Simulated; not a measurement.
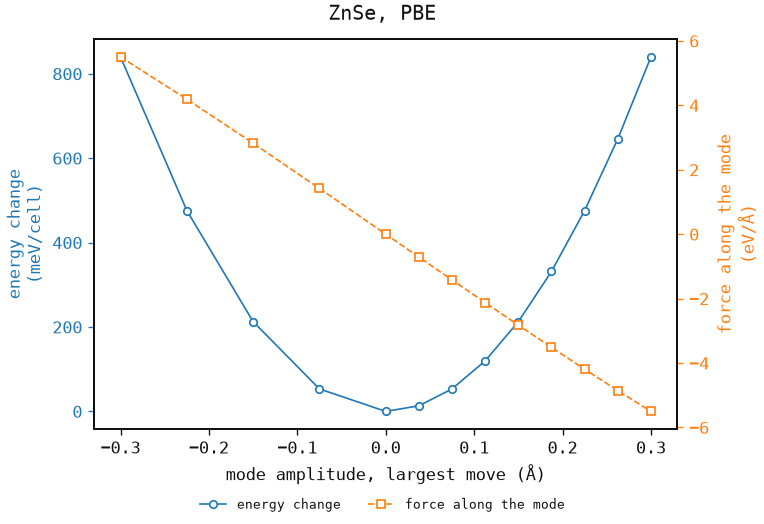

The picture above shows the energy change and force along the mode against mode amplitude for ZnSe, space group F-43m (No. 216).

The given structure:
```yaml
crystal:
  lattice:
    - [0.00000, -2.83380, -2.83380]
    - [0.00000, 2.83380, -2.83380]
    - [5.66760, 0.00000, 0.00000]
  atoms:
    - { symbol: Zn, position: [0.50000, 0.50000, 0.50000] }
    - { symbol: Zn, position: [0.00000, 0.00000, 0.00000] }
    - { symbol: Se, position: [0.00000, 0.50000, 0.25000] }
    - { symbol: Se, position: [0.50000, 0.00000, 0.75000] }
```

Displacement pattern for amplitude 1 (x, y, z for each atom, in the order of the cell):
```
atom      x     y     z
 Zn1  -1.00  0.00  0.00
 Zn2   1.00  0.00  0.00
 Se3   0.00  0.00  0.00
 Se4   0.00  0.00  0.00
```

Computed with an electronic-structure code: a normal mode of the cell frozen into a crystal at growing amplitude, by plane-wave density functional theory with PAW datasets, free energies less that of the undisturbed cell; scalar-relativistic. Level: PBE, no spin polarisation.

| setting | value |
| --- | --- |
| wave cutoff | 420 eV |
| k mesh | 8×8×6 |
| occupations | Gaussian |
| smearing width | 0.05 eV |
| k shift | (0, 0, 0) (mesh steps) |
| start | as given |

The points at mode amplitude −0.225, −0.075, 0.15 and 0.3 follow from computed ones by symmetry.

Q: Does the undistorted structure sit at the bottom of the curve?

A: Yes: the energy rises on both sides of the starting structure, which is therefore a minimum along this path.

Q: Read off the course of the force along the mode.

A: It falls from 5.5 eV/Å at mode amplitude −0.3000 Å to −5.5 eV/Å at 0.3000 Å, and changes sign near 0.000 Å.

Limits of the calculation: reference crystal is not relaxed.

Cost: 9 of the runs behind this (PBE single point; inputs of 4 atoms) needed 16 to 22 s of wall time each (median 17 s), on 2 threads of Arm Neoverse N1. Launch command: `dft run input.yaml --threads 2 --pin off --max-ram 5120MiB --backend cpu --events-out ev --progress --plain --runs-dir out`. The hosts were shared, so the times are rough. The program was a development build.
